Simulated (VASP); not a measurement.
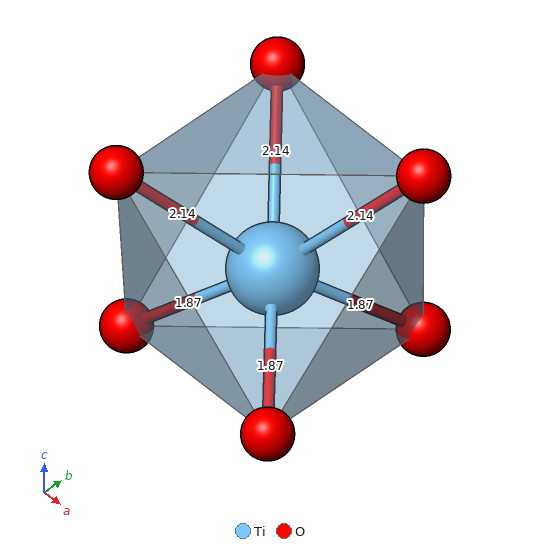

The TiO6 unit about Ti in BaTiO3. Source: an entry of the Crystallography Open Database, as set up for an electronic-structure calculation.

BaTiO3, space group R3m:H (No. 160), a = 5.655 Å, b = 5.655 Å, c = 6.955 Å, α = 90.00°, β = 90.00°, γ = 120.00°

```csv
site,Wyckoff,x,y,z
Ba,3a,0.0000,0.0000,0.0000
Ti,3a,0.3333,0.6667,0.1512
O,9b,0.4970,0.5030,0.0116
```

Compute the usual distortion measures of this polyhedron.

It is closest to the octahedron.

```json
{"measure": "mean bond length", "value": "2.007 Å"}
{"measure": "bond-length distortion index (Baur)", "value": "0.066"}
{"measure": "effective coordination number (Hoppe)", "value": "5.09"}
{"measure": "shape measure against the octahedron", "value": "0.15"}
{"measure": "shape measure against the trigonal prism", "value": "16.80"}
{"measure": "centre off the ligands' centroid by", "value": "0.19 Å"}
{"measure": "polyhedral volume", "value": "10.70 Å³"}
{"measure": "quadratic elongation", "value": "1.009"}
{"measure": "bond-angle variance", "value": "16.7 deg²"}
```

Time and hardware: the PBE single point behind this (5 atoms in its input) took 1.8 min of wall time on one MPI rank of Intel Xeon Platinum 8375C (Ice Lake). Launch command: `mpirun -np 1 vasp_std > vasp.out`. The host was shared with other jobs, which can slow a run.
